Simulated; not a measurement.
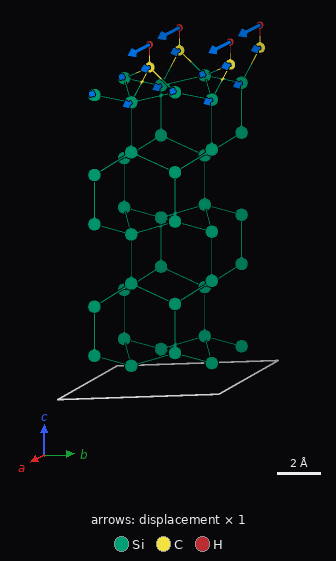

A constrained relaxation of a slab of composition Si₁₀HC (cut from the P6_3/mmc phase). The starting structure is drawn; blue arrows show the displacements, at their true length.

A ball-and-stick model of the 2 × 2 repeat of the cell, outlined in the plane, without the vacuum, seen slightly off an axis.

Case: CH put at a bridge Si-Si site. The slab is the (0 0 1) face of Si with CH on it. 5 atoms are held fixed.

The calculation used an electronic-structure code, DFT PBEsol, scalar-relativistic, plane waves, PAW.

Input file:
```yaml
crystal:
  lattice:
    - [3.8248883545, 0.0, 0.0]
    - [-1.9124441773, 3.3124504817, 0.0]
    - [0.0, 0.0, 33.545432599]
  atoms:
    - { symbol: Si, position: [0.3333333333, 0.6666666667, 0.2533876996] }
    - { symbol: Si, position: [0.6666666667, 0.3333333333, 0.2771414802] }
    - { symbol: Si, position: [0.6666666667, 0.3333333333, 0.3476524086] }
    - { symbol: Si, position: [0.3333333333, 0.6666666667, 0.371406189] }
    - { symbol: Si, position: [0.3333333333, 0.6666666667, 0.4419171174] }
    - { symbol: Si, position: [0.6666666667, 0.3333333333, 0.4657891345] }
    - { symbol: Si, position: [0.6666666667, 0.3333333333, 0.5364842437] }
    - { symbol: Si, position: [0.3333333333, 0.6666666667, 0.5597071144] }
    - { symbol: Si, position: [0.3333333333, 0.6666666667, 0.6312800744] }
    - { symbol: Si, position: [0.6666666667, 0.3333333333, 0.651191461] }
    - { symbol: C, position: [0.1666666667, -0.1666666667, 0.6768283342], spin: 1.0 }
    - { symbol: H, position: [0.1666666667, -0.1666666667, 0.7096196835] }
basis:
  ecutwfc: 420
kpoints:
  mp_grid: { grid: [9, 9, 1] }
hamiltonian:
  xc: pbesol
scf:
  occupations: { method: gaussian, width: 0.05 }
output:
  forces: true
  eigenvalues: true
  populations: true
  write_density: true
  write_potential: true
  elf: true
  volumetric_format: npy
magnetization:
  spin_polarized: true
relax:
  adjacent_minimum: "off"
  f_tol: 0.03
  max_steps: 70
  constraints: [{ sites: [0, 1, 2, 3, 4] }]
efield:
  axis: 3
  dipole_correction: true
  ramp_width: 0.04
```

Launched with:
```bash
dft run input.yaml --threads 1 --pin off --max-ram 2560MiB --backend cpu --events-out ev --progress --plain --runs-dir out
```

**Atoms of which element are displaced furthest, and by how much?**

Hydrogen: up to 1.45 Å, against 0.63 Å for carbon.

**What happened in the run?**

The atom that moves furthest is H12 (1.45 Å at 75° to the normal (−c side)). By element the largest moves are H 1.45 Å, C 0.63 Å, Si 0.61 Å. The lattice vectors keep their values. Some distances before and after: Si9–Si10 2.307 → 2.524 Å, Si10–C11 2.097 → 2.009 Å, Si8–Si9 2.401 → 2.318 Å, Si9–C11 1.885 → 1.934 Å. Among the angles between lasting bonds that change: Si9–C11–H12 144.1° → 102.0°, Si8–Si9–Si10 106.8° → 132.9°, Si7–Si8–Si9 109.4° → 94.0°. The energy falls by 1.150 eV per cell of the calculation in 9 geometry steps. The largest force component left free by the constraints goes from 1.7 to 0.013 eV/Å.

Limits of the set-up: the periodic images lie only 3.8 Å apart, so the values are limited by the cell's size.

Cost: the PBEsol relaxation behind this (12 atoms in its input) needed 23 min of wall time on one thread of Arm Neoverse V2, with a peak memory of 0.97 GiB. The host was shared with other jobs. The program was a development build.
